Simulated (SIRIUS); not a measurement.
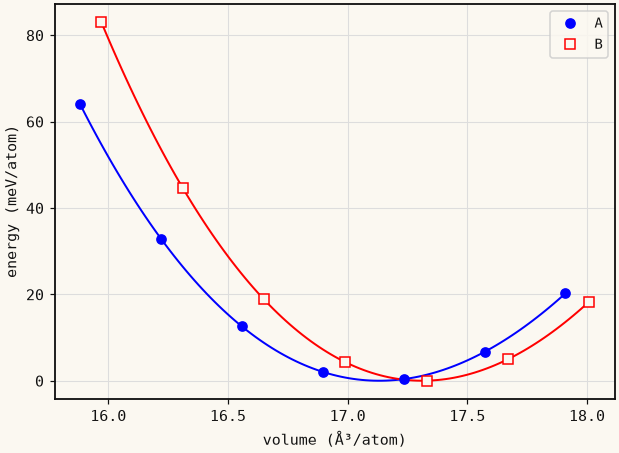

The figure compares two calculations of the energy against volume, each curve from its own zero. The first is for HfOs, space group Pm-3m (No. 221).

The cell holds 2 atoms.

Calculation (SIRIUS 7.10.0): plane-wave DFT, no spin polarisation; energies at scaled volumes of the given cell, shape and fractions fixed, counted from the fit's minimum, third-order Birch-Murnaghan fit. Level: PBE.

- k mesh: 8×8×8
- occupations: Fermi–Dirac
- smearing width: 0.05 eV
- potentials: dojo sr pbe 0.4.1 standard
- wave cutoff: 1030 eV
- density cutoff: 4119 eV

In the second, Os is replaced by Ru on all its sites, which gives HfRu in the same structure. The second calculation uses wave cutoff 1151.586 eV.

Question: Which of A and B is the second calculation, and what did the change do?

Answer: A. The equilibrium volume falls from 17.31 to 17.13 Å³/atom (−1.0 %) and the bulk modulus falls from 224 to 198 GPa (−12 %).

V0 and the bulk modulus come from third-order Birch–Murnaghan fits.

Run times: of two timed runs behind this (PBE equation of state; inputs of 2 atoms), the shorter took 8.1 min of wall time and the longer 8.8 min, on one thread of Arm Neoverse V1. The hosts were shared with other jobs.
